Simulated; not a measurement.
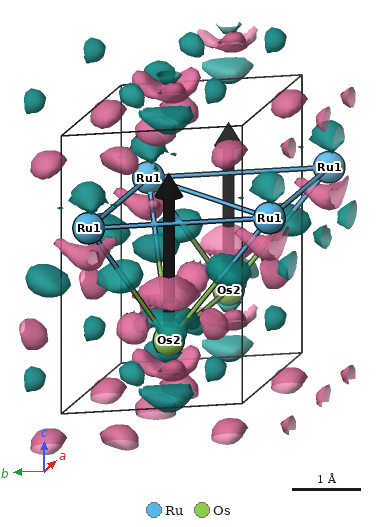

OsRu. Os2 was moved by 0.10 Å along [0 0 1] in the axes of the cell drawn (arrow, not to scale). Change of the density less the rigid motion of the neutral atom's own density: teal surfaces at +0.015 and pink ones at −0.015 e/Å³, in the cell of the calculation (origin moved) seen at an oblique angle.

Space group P-6m2; the calculation finds a residual pressure of about −10 GPa at this fixed cell. The cell comes from a database of computed structures, not from a measurement.

Computed with DFT LDA, scalar-relativistic, plane waves, PAW.

In a PAW calculation such maps are meaningful between the atoms, not at the nuclei.

**How do the electrons respond beyond following the atom?**

About 0.07 e is rearranged in the cell. Outside the cores the largest gain, 0.02 e/Å³, lies 1.0 Å from an osmium nucleus, and the largest loss, 0.019 e/Å³, lies 1.1 Å from a ruthenium nucleus and 1.6 Å from an osmium one.

**How much does the computed force on the atom change?**

The force on it changes by 1.37 eV/Å along the move, against it: a stiffness of about 14 eV/Å² for this sublattice shift.

Run times: 40 s (moved atom) and 33 s (base cell), on 1 thread of Arm Neoverse N1, on a shared host.
